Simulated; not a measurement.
SnO: several calculations on one system

## 1. Relaxation

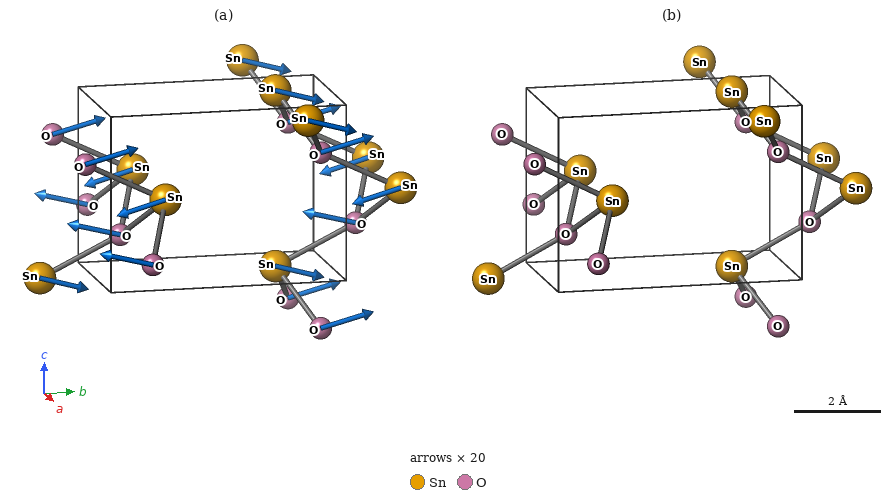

The structure of a crystal of SnO (set up in Pmn2_1) (coarse preliminary run) before (left) and after (right) a relaxation, at one scale. The blue arrows give the displacements (the part carried along by the change of the cell is left out), 20 times their true length.

A ball-and-stick model of the cell of the calculation, seen slightly off an axis.

Theory: DFT r2SCAN, scalar-relativistic, plane waves, PAW. Set-up: plane-wave cutoff 500 eV; k-point mesh 6 × 4 × 6; occupations gaussian; smearing width 0.1 eV; no spin polarisation; cell and atoms relaxed; force threshold 0.05 eV/Å; at most 80 steps.

Summarise the run.

Answer. After 3 accepted moves (4 points after the start) the energy has fallen by 53.0 meV per cell of the calculation. Largest force component: 0.61 eV/Å at the start, 0.04 eV/Å at the end. The pressure goes from −3.06 to −0.02 GPa. At 1 point the geometry stayed and the basis and grid were re-selected for the new cell (energy shift of 0.3 meV per cell of the calculation at most each time). The largest moves relative to the cell, 0.067 Å, are those of O atoms. By element the largest moves are O 0.067 Å, Sn 0.062 Å. The volume changes by +1.3 %, with a 3.355 → 3.306 Å (−1.5 %), b 5.674 → 5.870 Å (+3.5 %), c 4.222 → 4.196 Å (−0.6 %). Among the contacts that change: O–Sn 2.151 → 2.113 Å, O–Sn 2.159 → 2.128 Å. The space group stays Pmn2_1 (No. 31).

Limits of the set-up: without a dispersion correction the spacing of layers or molecules that only dispersion holds together is unreliable.

## 2. Relaxation

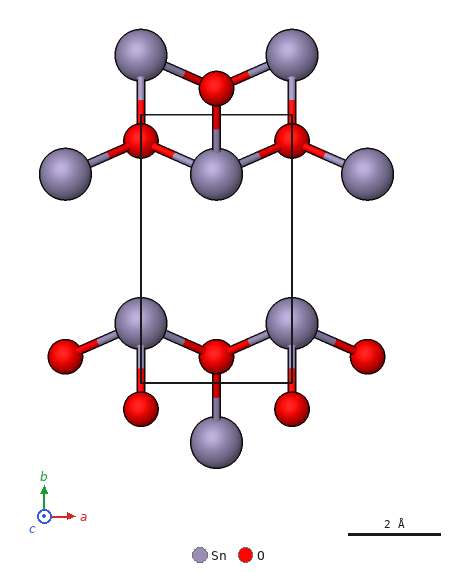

A crystal of SnO (set up in Pmn2_1), before the relaxation. A ball-and-stick model of the cell of the calculation, seen along the c axis.

Theory: DFT r2SCAN, scalar-relativistic, plane waves, PAW.

Input file:
```yaml
crystal:
  lattice:
    - [3.30620914, 0.0, 0.0]
    - [0.0, 5.8704112816, 0.0]
    - [0.0, 0.0, 4.1959164086]
  atoms:
    - { symbol: Sn, position: [0.0, 0.2218139338, 0.5091530939] }
    - { symbol: Sn, position: [0.5, 0.7781860662, 0.0091530939] }
    - { symbol: O, position: [0.0, 0.902239826, 0.7408479061] }
    - { symbol: O, position: [0.5, 0.097760174, 0.2408479061] }
basis:
  ecutwfc: 500
kpoints:
  mp_grid: { grid: [8, 6, 6] }
hamiltonian:
  xc: r2scan
scf:
  occupations: { method: gaussian, width: 0.02 }
output:
  forces: true
  stress: true
  eigenvalues: true
  write_density: true
  write_potential: true
  elf: true
  volumetric_format: npy
relax:
  adjacent_minimum: "off"
  f_tol: 0.005
  max_steps: 80
  cell: { stress_tol: 0.05 }
```

Command:
```bash
dft run input.yaml --threads 2 --pin off --max-ram 5120MiB --backend cpu --events-out ev --progress --plain --runs-dir out
```

> Predict the outcome.

After 21 accepted moves (25 points after the start) the energy has fallen by 75.0 meV per atom. Largest force component: 0.041 eV/Å at the start, 0.00078 eV/Å at the end. Pressure: −0.01 GPa at the start and 0.00 GPa at the end. The line search rejected the trial steps at points 10, 20 of the run, counted from 0. At 2 points the geometry stayed and the basis and grid were re-selected for the new cell (energy shift of 0.1 meV per atom at most each time). The largest moves relative to the cell, 0.70 Å, are those of O3 and O4. O4 goes along [0 −2 3]. Largest moves by element: O 0.70 Å, Sn 0.51 Å. Cell: a 3.306 → 3.809 Å (+15.2 %), b 5.870 → 4.936 Å (−15.9 %), c 4.196 → 3.807 Å (−9.3 %). Volume −12.1 %. Near-neighbour distances that change, for instance: Sn1–O3 3.730 → 2.223 Å, Sn1–O3 (another image) 2.113 → 2.223 Å, Sn1–O4 2.128 → 2.223 Å. New near contacts form, among them: Sn1–O3 (3.73 → 2.22 Å), Sn2–O4 (3.73 → 2.22 Å). Among the angles between lasting bonds that change: Sn1–O4–Sn2 123.2° → 105.4°, O4–Sn1–O4 101.9° → 117.9°, Sn1–O4–Sn1 101.9° → 117.9°. The space group (tolerance 0.01 Å) goes from Pmn2_1 (No. 31) to P4/nmm (No. 129).

After the run, drawn alike:

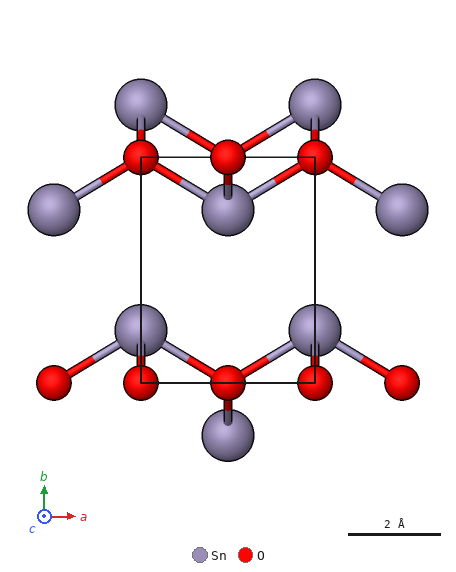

Limits of the set-up: without a dispersion correction the spacing of layers or molecules that only dispersion holds together is unreliable.

## 3. Scan

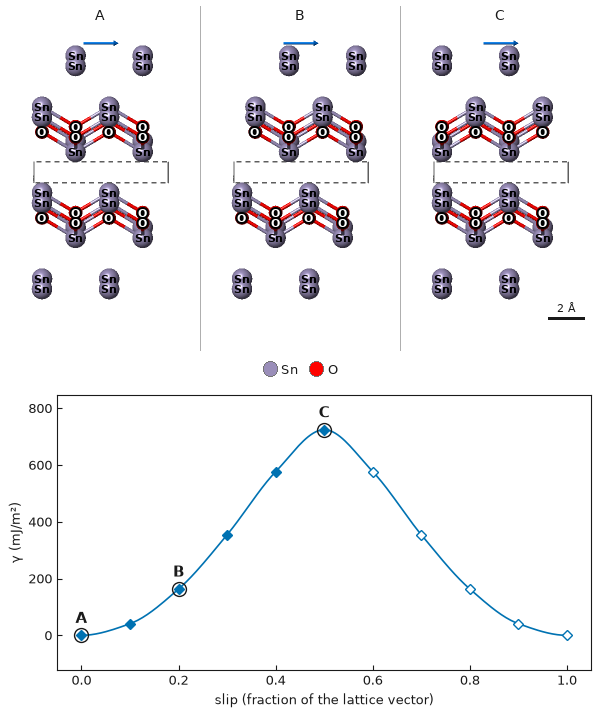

Energy scan for solid SnO (Pmmn), in which the crystal above a cut along the (0 0 1) plane of the conventional cell (between a plane of Sn below and one of Sn above, 2.64 Å apart) is slid rigidly by fractions of an in-plane lattice vector 3.81 Å long (a generalised stacking fault). One cut stands in each cell, which starts 9.9 Å high; nothing is relaxed, and the dashed outline marks the cut, the arrow on top the direction of slip. The lettered frames are marked on the plot. Hollow markers are points alike by symmetry, not computed again. The picture is a ball-and-stick view of the layers on both sides of the cut, seen from the side, nearly along the cut plane.

Method: DFT r2SCAN, scalar-relativistic, plane waves, PAW. Settings: plane-wave cutoff 500 eV; k-point mesh 9 × 9 × 4; occupations gaussian; smearing width 0.03 eV; no spin polarisation. Energies (free energies at the smearing named) are counted from the relaxed crystal.

Question: Read off the main features of the energy profile.

Answer: The curve starts and ends at zero, since a full lattice vector restores the crystal. Its highest computed point is 724 mJ/m² at slip 0.50, which the unstable stacking-fault energy of this rigid path equals or slightly exceeds. No local minimum shows among the points, so there is no metastable fault on this line. The path is symmetric about half-way. Relaxation across the fault would lower the values.

Limits of the set-up: without a dispersion correction the spacing of layers or molecules that only dispersion holds together is unreliable.

## 4. Scan

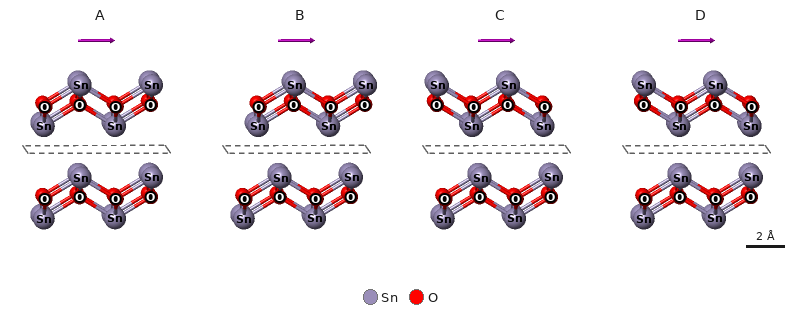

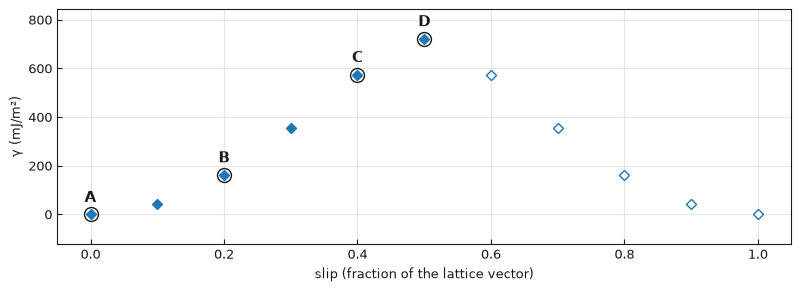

Solid SnO (Pmmn): the crystal above a cut along the (0 0 1) plane of the conventional cell (between a plane of Sn below and one of Sn above, 2.64 Å apart) is slid rigidly by fractions of an in-plane lattice vector 3.81 Å long (a generalised stacking fault). One cut stands in each cell, which starts 9.9 Å high; nothing is relaxed, and the dashed outline marks the cut, the arrow on top the direction of slip. The lettered frames are marked on the plot. Hollow markers are points alike by symmetry, not computed again. A ball-and-stick model of the layers on both sides of the cut, seen from the side, nearly along the cut plane.

Theory: DFT r2SCAN, scalar-relativistic, plane waves, PAW. Set-up: plane-wave cutoff 500 eV; k-point mesh 9 × 9 × 4; occupations gaussian; smearing width 0.03 eV; no spin polarisation. Energies (free energies at the smearing named) are counted from the relaxed crystal.

Q: Describe the profile.

A: The curve starts and ends at zero, since a full lattice vector restores the crystal. Its highest computed point is 723 mJ/m² at slip 0.50, which the unstable stacking-fault energy of this rigid path equals or slightly exceeds. No local minimum shows among the points, so there is no metastable fault on this line. The path is symmetric about half-way. Relaxation across the fault would lower the values.

Limits of the set-up: without a dispersion correction the spacing of layers or molecules that only dispersion holds together is unreliable.

Run times: 11 of the runs behind this (r2SCAN single point; inputs of 8 atoms) needed 9.5 to 15 s of wall time each (median 12 s), on 2 threads of AMD EPYC 9R45 (Zen 5). The hosts were shared, and the program was a development build.
